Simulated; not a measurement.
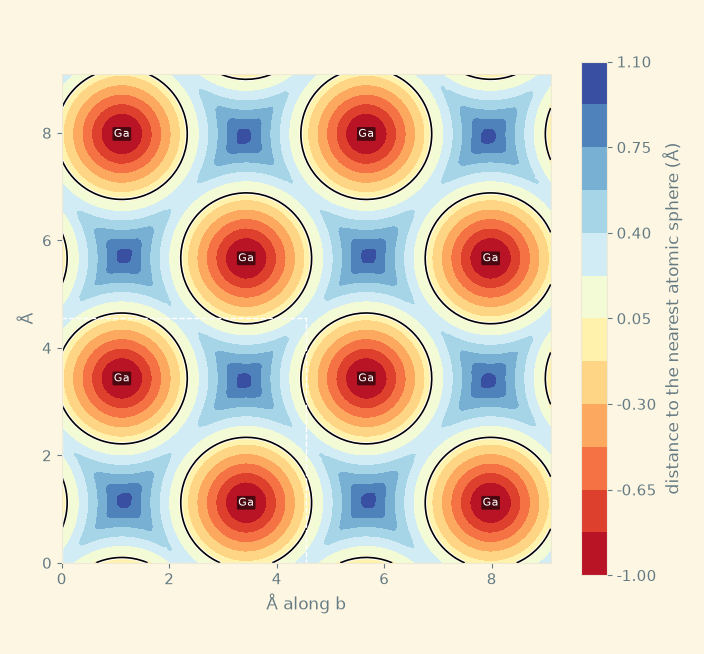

Map of the distance to the nearest atomic sphere in Ga₄CN₃ in space group P-43m, computed on the section x = 0.254 (parallel to b and c; the dashed line is one cell). The black line marks the spheres' surfaces; positive values are empty space; unlabelled circles belong to atoms above or below the section.

Hard-sphere model; covalent radii (Cordero): Ga 1.22 Å, C 0.76 Å, N 0.71 Å.

The cell is taken from the end point of a relaxation in a fixed cell with DFT PBE, scalar-relativistic, plane waves, PAW.

```cif
data_structure
_symmetry_space_group_name_H-M 'P-43m'
_symmetry_Int_Tables_number 215
_cell_length_a 4.5485
_cell_length_b 4.5485
_cell_length_c 4.5485
_cell_angle_alpha 90.000
_cell_angle_beta 90.000
_cell_angle_gamma 90.000
_cell_volume 94.10
loop_
_atom_site_label
_atom_site_type_symbol
_atom_site_symmetry_multiplicity
_atom_site_Wyckoff_symbol
_atom_site_fract_x
_atom_site_fract_y
_atom_site_fract_z
_atom_site_occupancy
Ga1 Ga 4 e 0.75433 0.24567 0.24567 1
C1 C 1 b 0.50000 0.50000 0.50000 1
N1 N 3 d 0.00000 0.00000 0.50000 1
```

> Where is the largest hole in this section, and how large is it?

At 0.254, 0.254, 0.254 (fractional), where the distance reaches 1.05 Å; it is enclosed by 6 Ga + 1 C (then 3 N). It is the largest hole of the crystal.

> How much of the crystal lies outside the spheres?

About 61 % of the cell's volume, and 55 % of this section's area.

> What can pass through?

The largest sphere that fits anywhere has a diameter of 2.11 Å; the largest that can travel through the crystal, about 1.3 Å.

Timing: the PBE relaxation behind this (8 atoms in its input) needed 2.1 s on 4 threads of Arm Neoverse V2, with a peak memory of 0.37 GiB. The command was `dft run input.yaml --threads 4 --pin off --max-ram 8192MiB --backend cpu --events-out ev --progress --plain --runs-dir out`. The host was shared with other jobs. The program was a development build.
